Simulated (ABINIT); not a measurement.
**Geometry relaxation of InPd (part 1 of 2)**

- system: InPd (Pm-3m, 2 atoms in the cell)
- method: Kohn-Sham DFT of a periodic cell, LDA, PseudoDojo NC SR LDA v0.4.1 standard, no spin polarisation (ABINIT 10.8.3)

The structure derives from a Materials Project entry.

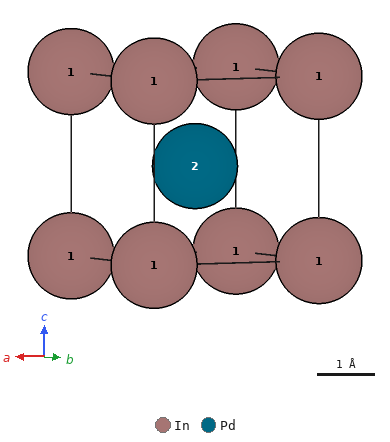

*The structure as given in the input (spheres-only view of the cell of the calculation, seen at an oblique angle; atoms are numbered from 1 in the order of the input).*

Summary:

- outcome: converged
- space group (tolerance 0.01 Å): Pm-3m (221)
- electrons treated: 31
- free energy: −5476.2704 eV
- Fermi energy: 11.550 eV
- gap on the k-point mesh: none (metallic)
- pressure: 0.00 GPa
- final volume: 33.24 Å³
- largest force (length of the vector) at the end: under 0.001 eV/Å
- final cell: a = 3.215 Å, b = 3.215 Å, c = 3.215 Å, α = 90.00°, β = 90.00°, γ = 90.00°
- hardware: 1 thread of Arm Neoverse V1, 24 GiB of memory available, shared host

The input:
```
# Pseudopotentials
pp_dirpath "./"
pseudos "In.upf, Pd.upf"

# Structure
acell 3*1.0
rprim
     6.1829661455     0.0000000000     0.0000000000
     0.0000000000     6.1829661455     0.0000000000
     0.0000000000     0.0000000000     6.1829661455
ntypat 2
znucl 49 46
natom 2
typat 1 2
chkprim 0
chksymtnons 0
tolsym 1.0e-6
xred
            0.0            0.0            0.0
            1/2            1/2            1/2

# Plane-wave basis
ecut 41.0
ecutsm 0.5

# k points
kptopt 1
ngkpt 6 6 6
nshiftk 1
shiftk 0.0 0.0 0.0

# Exchange and correlation
ixc 7

# Bands and occupations
nband 20
occopt 3
tsmear 0.00183747

# SCF cycle
nstep 80
tolvrs 1.0e-12

# Output
iomode 3
prteig 0
prtebands 0
prtwf 0
prtden 0

# Relaxation
ionmov 2
optcell 2
ntime 50
tolmxf 2.0e-5
dilatmx 1.08
```

Launch command:
```bash
abinit run.abi > log 2>&1
```

The program's output:
```
.Version 10.8.3 of ABINIT
 Symmetries : space group Pm -3 m (#221); Bravais cP (primitive cubic)
================================================================================
 Values of the parameters that define the memory need of the present run
     intxc =       0    ionmov =       2      iscf =       7    lmnmax =       6
     lnmax =       6     mgfft =      40  mpssoang =       3    mqgrid =    3001
     natom =       2  nloc_mem =       1    nspden =       1   nspinor =       1
    nsppol =       1      nsym =      48    n1xccc =    2501    ntypat =       2
    occopt =       3   xclevel =       1
       mpw =        3771          nfft =       64000          nkpt =          20
================================================================================
================================================================================

--------------------------------------------------------------------------------
------------- Echo of variables that govern the present computation ------------
--------------------------------------------------------------------------------
 -outvars: echo values of preprocessed input variables --------
            acell      1.0000000000E+00  1.0000000000E+00  1.0000000000E+00 Bohr
              amu      1.14820000E+02  1.06420000E+02
          chkprim           0
      chksymtnons           0
          dilatmx      1.08000000E+00
             ecut      4.10000000E+01 Hartree
           ecutsm      5.00000000E-01 Hartree
           ionmov           2
              ixc           7
         kptrlatt        6    0    0      0    6    0      0    0    6
          kptrlen      3.70977969E+01
            natom           2
            nband          20
            ngfft          40      40      40
             nkpt          20
            nstep          80
             nsym          48
            ntime          50
           ntypat           2
           occopt           3
          optcell           2
           prtden           0
        prtebands           0
           prteig           0
            prtwf           0
            rprim      6.1829661455E+00  0.0000000000E+00  0.0000000000E+00
                       0.0000000000E+00  6.1829661455E+00  0.0000000000E+00
                       0.0000000000E+00  0.0000000000E+00  6.1829661455E+00
          spgroup         221
           tolmxf      2.00000000E-05
           tolsym      1.00000000E-06
           tolvrs      1.00000000E-12
           tsmear      1.83747000E-03 Hartree
            typat      1  2
           xangst      0.0000000000E+00  0.0000000000E+00  0.0000000000E+00
                       1.6359423889E+00  1.6359423889E+00  1.6359423889E+00
            xcart      0.0000000000E+00  0.0000000000E+00  0.0000000000E+00
                       3.0914830728E+00  3.0914830728E+00  3.0914830728E+00
             xred      0.0000000000E+00  0.0000000000E+00  0.0000000000E+00
                       5.0000000000E-01  5.0000000000E-01  5.0000000000E-01
            znucl       49.00000   46.00000

================================================================================

 chkinp: Checking input parameters for consistency.

================================================================================
== DATASET  1 ==================================================================

--- !DatasetInfo
iteration_state: {dtset: 1, }
dimensions: {natom: 2, nkpt: 20, mband: 20, nsppol: 1, nspinor: 1, nspden: 1, mpw: 3771, }
cutoff_energies: {ecut:  41.0, pawecutdg:  -1.0, }
electrons: {nelect:   3.10000000E+01, charge:   0.00000000E+00, occopt:   3.00000000E+00, tsmear:   1.83747000E-03, }
meta: {optdriver: 0, ionmov: 2, optcell: 2, iscf: 7, paral_kgb: 0, }
...

 Exchange-correlation functional for the present dataset will be:
  LDA: Perdew-Wang 92 LSD fit to Ceperley-Alder data - ixc=7
  J.P.Perdew and Y.Wang, PRB 45, 13244 (1992)

 Real(R)+Recip(G) space primitive vectors, cartesian coordinates (Bohr,Bohr^-1):
 R(1)=  6.1829661  0.0000000  0.0000000  G(1)=  0.1617347  0.0000000  0.0000000
 R(2)=  0.0000000  6.1829661  0.0000000  G(2)=  0.0000000  0.1617347  0.0000000
 R(3)=  0.0000000  0.0000000  6.1829661  G(3)=  0.0000000  0.0000000  0.1617347
 Unit cell volume ucvol=  2.3636905E+02 bohr^3
 Angles (23,13,12)=  9.00000000E+01  9.00000000E+01  9.00000000E+01 degrees

 getcut: wavevector=  0.0000  0.0000  0.0000  ngfft=  40  40  40
         ecut(hartree)=     47.822   => boxcut(ratio)=   2.07818

--- Pseudopotential description ------------------------------------------------
- pspini: atom type   1  psp file is ./In.upf
  49.00000  13.00000  180309                  znucl, zion, pspdat
12 -1012 2 -1 1894                            pspcod,pspxc,lmax,lloc,mmax
     nproj     2     2     2

- pspini: atom type   2  psp file is ./Pd.upf
  46.00000  18.00000  180309                  znucl, zion, pspdat
12 -1012 2 -1 1222                            pspcod,pspxc,lmax,lloc,mmax
     nproj     2     2     2

   1.59709243E+03                                ecore*ucvol(ha*bohr**3)
--------------------------------------------------------------------------------

================================================================================

=== [ionmov= 2] Broyden-Fletcher-Goldfarb-Shanno method (forces)
================================================================================

--- Iteration: ( 1/50) Internal Cycle: (1/1)
--------------------------------------------------------------------------------

---SELF-CONSISTENT-FIELD CONVERGENCE--------------------------------------------

--- !BeginCycle
iteration_state: {dtset: 1, itime: 1, icycle: 1, }
solver: {iscf: 7, nstep: 80, nline: 4, wfoptalg: 0, }
tolerances: {tolvrs: 1.00E-12, }
...

     iter   Etot(hartree)      deltaE(h)  residm     vres2
 ETOT  1  -200.64440371136    -2.006E+02 2.471E-01 1.733E+03
 ETOT  2  -200.52008909302     1.243E-01 2.134E-02 4.306E+03
 ETOT  3  -201.22786096416    -7.078E-01 9.827E-03 1.367E+02
 ETOT  4  -201.24291922586    -1.506E-02 5.071E-03 3.261E+01
 ETOT  5  -201.24772140293    -4.802E-03 5.017E-03 5.531E-02
 ETOT  6  -201.24772744866    -6.046E-06 2.097E-03 7.956E-03
 ETOT  7  -201.24772860779    -1.159E-06 1.284E-03 1.727E-04
 ETOT  8  -201.24772862837    -2.057E-08 1.165E-03 1.925E-06
 ETOT  9  -201.24772862858    -2.171E-10 4.244E-04 3.317E-07
 ETOT 10  -201.24772862863    -4.817E-11 1.050E-03 3.550E-09
 ETOT 11  -201.24772862864    -1.006E-11 3.274E-04 5.636E-13

 At SCF step   11       vres2   =  5.64E-13 < tolvrs=  1.00E-12 =>converged.

 Cartesian components of stress tensor (hartree/bohr^3)
  sigma(1 1)=  2.35131742E-04  sigma(3 2)=  0.00000000E+00
  sigma(2 2)=  2.35131742E-04  sigma(3 1)=  0.00000000E+00
  sigma(3 3)=  2.35131742E-04  sigma(2 1)=  0.00000000E+00

--- !ResultsGS
iteration_state: {dtset: 1, itime: 1, icycle: 1, }
comment   : Summary of ground state results
lattice_vectors:
- [  6.1829661,   0.0000000,   0.0000000, ]
- [  0.0000000,   6.1829661,   0.0000000, ]
- [  0.0000000,   0.0000000,   6.1829661, ]
lattice_lengths: [   6.18297,    6.18297,    6.18297, ]
lattice_angles: [ 90.000,  90.000,  90.000, ] # degrees, (23, 13, 12)
lattice_volume:   2.3636905E+02
convergence: {deltae: -1.006E-11, res2:  5.636E-13, residm:  3.274E-04, diffor: null, }
etotal    :  -2.01247729E+02
entropy   :   0.00000000E+00
fermie    :   3.92283413E-01
cartesian_stress_tensor: # hartree/bohr^3
- [  2.35131742E-04,   0.00000000E+00,   0.00000000E+00, ]
- [  0.00000000E+00,   2.35131742E-04,   0.00000000E+00, ]
- [  0.00000000E+00,   0.00000000E+00,   2.35131742E-04, ]
pressure_GPa:  -6.9178E+00
xred      :
- [  0.0000E+00,   0.0000E+00,   0.0000E+00, In]
- [  5.0000E-01,   5.0000E-01,   5.0000E-01, Pd]
cartesian_forces: # hartree/bohr
- [ -0.00000000E+00,  -0.00000000E+00,  -0.00000000E+00, ]
- [ -0.00000000E+00,  -0.00000000E+00,  -0.00000000E+00, ]
force_length_stats: {min:   0.00000000E+00, max:   0.00000000E+00, mean:   0.00000000E+00, }
...

 Integrated electronic density in atomic spheres:
 ------------------------------------------------
 Atom  Sphere_radius  Integrated_density
    1        2.00000          9.88549595
    2        2.00000         15.29090123

---OUTPUT-----------------------------------------------------------------------

 Cartesian coordinates (xcart) [bohr]
  0.00000000000000E+00  0.00000000000000E+00  0.00000000000000E+00
  3.09148307275000E+00  3.09148307275000E+00  3.09148307275000E+00
 Reduced coordinates (xred)
  0.00000000000000E+00  0.00000000000000E+00  0.00000000000000E+00
  5.00000000000000E-01  5.00000000000000E-01  5.00000000000000E-01
 Cartesian forces (fcart) [Ha/bohr]; max,rms= 0.00000E+00 0.00000E+00 (free atoms)
 -0.00000000000000E+00 -0.00000000000000E+00 -0.00000000000000E+00
 -0.00000000000000E+00 -0.00000000000000E+00 -0.00000000000000E+00
 Gradient of E wrt nuclear positions in reduced coordinates (gred)
  0.00000000000000E+00  0.00000000000000E+00  0.00000000000000E+00
  0.00000000000000E+00  0.00000000000000E+00  0.00000000000000E+00
 Scale of Primitive Cell (acell) [bohr]
  1.00000000000000E+00  1.00000000000000E+00  1.00000000000000E+00
 Real space primitive translations (rprimd) [bohr]
  6.18296614550000E+00  0.00000000000000E+00  0.00000000000000E+00
  0.00000000000000E+00  6.18296614550000E+00  0.00000000000000E+00
  0.00000000000000E+00  0.00000000000000E+00  6.18296614550000E+00
 Unitary Cell Volume (ucvol) [Bohr^3]=  2.36369047787553E+02
 Angles (23,13,12)= [degrees]
  9.00000000000000E+01  9.00000000000000E+01  9.00000000000000E+01
 Lengths [Bohr]
  6.18296614550000E+00  6.18296614550000E+00  6.18296614550000E+00
 Stress tensor in cartesian coordinates (strten) [Ha/bohr^3]
  2.35131742481798E-04  0.00000000000000E+00  0.00000000000000E+00
  0.00000000000000E+00  2.35131742481808E-04  0.00000000000000E+00
  0.00000000000000E+00  0.00000000000000E+00  2.35131742481777E-04
 Total energy (etotal) [Ha]= -2.01247728628642E+02

--- Iteration: ( 2/50) Internal Cycle: (1/1)
--------------------------------------------------------------------------------

---SELF-CONSISTENT-FIELD CONVERGENCE--------------------------------------------

--- !BeginCycle
iteration_state: {dtset: 1, itime: 2, icycle: 1, }
solver: {iscf: 7, nstep: 80, nline: 4, wfoptalg: 0, }
tolerances: {tolvrs: 1.00E-12, }
...

     iter   Etot(hartree)      deltaE(h)  residm     vres2
 ETOT  1  -201.19843247496    -2.012E+02 5.056E-03 2.766E+02
 ETOT  2  -201.08272217546     1.157E-01 1.412E-03 8.975E+02
 ETOT  3  -201.24807423723    -1.654E-01 1.713E-03 3.726E+00
 ETOT  4  -201.24865740544    -5.832E-04 2.165E-04 1.541E-01
 ETOT  5  -201.24868418240    -2.678E-05 8.895E-05 2.353E-03
 ETOT  6  -201.24868450956    -3.272E-07 7.330E-05 1.471E-05
 ETOT  7  -201.24868451257    -3.017E-09 3.737E-05 9.055E-08
 ETOT  8  -201.24868451261    -3.544E-11 3.515E-05 7.396E-09
 ETOT  9  -201.24868451261    -9.095E-13 1.932E-05 6.271E-12
 ETOT 10  -201.24868451261     1.108E-12 1.883E-05 6.005E-14

 At SCF step   10       vres2   =  6.00E-14 < tolvrs=  1.00E-12 =>converged.

 Cartesian components of stress tensor (hartree/bohr^3)
  sigma(1 1)=  1.47774835E-04  sigma(3 2)=  0.00000000E+00
  sigma(2 2)=  1.47774835E-04  sigma(3 1)=  0.00000000E+00
  sigma(3 3)=  1.47774835E-04  sigma(2 1)=  0.00000000E+00

--- !ResultsGS
iteration_state: {dtset: 1, itime: 2, icycle: 1, }
comment   : Summary of ground state results
lattice_vectors:
- [  6.1393518,   0.0000000,   0.0000000, ]
- [  0.0000000,   6.1393518,   0.0000000, ]
- [  0.0000000,   0.0000000,   6.1393518, ]
lattice_lengths: [   6.13935,    6.13935,    6.13935, ]
lattice_angles: [ 90.000,  90.000,  90.000, ] # degrees, (23, 13, 12)
lattice_volume:   2.3140224E+02
convergence: {deltae:  1.108E-12, res2:  6.005E-14, residm:  1.883E-05, diffor: null, }
etotal    :  -2.01248685E+02
entropy   :   0.00000000E+00
fermie    :   4.04979305E-01
cartesian_stress_tensor: # hartree/bohr^3
- [  1.47774835E-04,   0.00000000E+00,   0.00000000E+00, ]
- [  0.00000000E+00,   1.47774835E-04,   0.00000000E+00, ]
- [  0.00000000E+00,   0.00000000E+00,   1.47774835E-04, ]
pressure_GPa:  -4.3477E+00
xred      :
- [  0.0000E+00,   0.0000E+00,   0.0000E+00, In]
- [  5.0000E-01,   5.0000E-01,   5.0000E-01, Pd]
cartesian_forces: # hartree/bohr
- [ -0.00000000E+00,  -0.00000000E+00,  -0.00000000E+00, ]
- [ -0.00000000E+00,  -0.00000000E+00,  -0.00000000E+00, ]
force_length_stats: {min:   0.00000000E+00, max:   0.00000000E+00, mean:   0.00000000E+00, }
...

 Integrated electronic density in atomic spheres:
 ------------------------------------------------
 Atom  Sphere_radius  Integrated_density
    1        2.00000          9.87669233
    2        2.00000         15.27869879

---OUTPUT-----------------------------------------------------------------------

 Cartesian coordinates (xcart) [bohr]
  0.00000000000000E+00  0.00000000000000E+00  0.00000000000000E+00
  3.06967589869754E+00  3.06967589869754E+00  3.06967589869754E+00
 Reduced coordinates (xred)
  0.00000000000000E+00  0.00000000000000E+00  0.00000000000000E+00
  5.00000000000000E-01  5.00000000000000E-01  5.00000000000000E-01
 Cartesian forces (fcart) [Ha/bohr]; max,rms= 0.00000E+00 0.00000E+00 (free atoms)
 -0.00000000000000E+00 -0.00000000000000E+00 -0.00000000000000E+00
 -0.00000000000000E+00 -0.00000000000000E+00 -0.00000000000000E+00
 Gradient of E wrt nuclear positions in reduced coordinates (gred)
  0.00000000000000E+00  0.00000000000000E+00  0.00000000000000E+00
  0.00000000000000E+00  0.00000000000000E+00  0.00000000000000E+00
 Scale of Primitive Cell (acell) [bohr]
  6.13935179739508E+00  6.13935179739508E+00  6.13935179739508E+00
 Real space primitive translations (rprimd) [bohr]
  6.13935179739508E+00  0.00000000000000E+00  0.00000000000000E+00
  0.00000000000000E+00  6.13935179739508E+00  0.00000000000000E+00
  0.00000000000000E+00  0.00000000000000E+00  6.13935179739508E+00
 Unitary Cell Volume (ucvol) [Bohr^3]=  2.31402240802423E+02
 Angles (23,13,12)= [degrees]
  9.00000000000000E+01  9.00000000000000E+01  9.00000000000000E+01
 Lengths [Bohr]
  6.13935179739508E+00  6.13935179739508E+00  6.13935179739508E+00
 Stress tensor in cartesian coordinates (strten) [Ha/bohr^3]
  1.47774835360097E-04  0.00000000000000E+00  0.00000000000000E+00
  0.00000000000000E+00  1.47774835360097E-04  0.00000000000000E+00
  0.00000000000000E+00  0.00000000000000E+00  1.47774835360107E-04
 Total energy (etotal) [Ha]= -2.01248684512608E+02

 Difference of energy with previous step (new-old):
           Absolute (Ha)=-9.55884E-04
           Relative     =-4.74978E-06

--- Iteration: ( 3/50) Internal Cycle: (1/1)
--------------------------------------------------------------------------------

---SELF-CONSISTENT-FIELD CONVERGENCE--------------------------------------------

--- !BeginCycle
iteration_state: {dtset: 1, itime: 3, icycle: 1, }
solver: {iscf: 7, nstep: 80, nline: 4, wfoptalg: 0, }
tolerances: {tolvrs: 1.00E-12, }
...

     iter   Etot(hartree)      deltaE(h)  residm     vres2
 ETOT  1  -201.13665095079    -2.011E+02 6.429E-05 6.377E+02
 ETOT  2  -200.89996849441     2.367E-01 4.745E-04 1.926E+03
 ETOT  3  -201.24709964703    -3.471E-01 3.798E-03 1.336E+01
 ETOT  4  -201.24913099280    -2.031E-03 6.704E-05 5.386E-01
 ETOT  5  -201.24921934684    -8.835E-05 2.532E-05 4.333E-03
 ETOT  6  -201.24922002151    -6.747E-07 8.497E-06 4.014E-05
 ETOT  7  -201.24922002805    -6.549E-09 3.793E-06 9.388E-07
 ETOT  8  -201.24922002820    -1.477E-10 1.412E-06 8.099E-09
 ETOT  9  -201.24922002820     4.547E-12 1.178E-06 3.804E-10
 ETOT 10  -201.24922002820    -4.377E-12 4.142E-07 3.939E-12
 ETOT 11  -201.24922002819     8.242E-12 7.098E-07 1.498E-15

 At SCF step   11       vres2   =  1.50E-15 < tolvrs=  1.00E-12 =>converged.
```
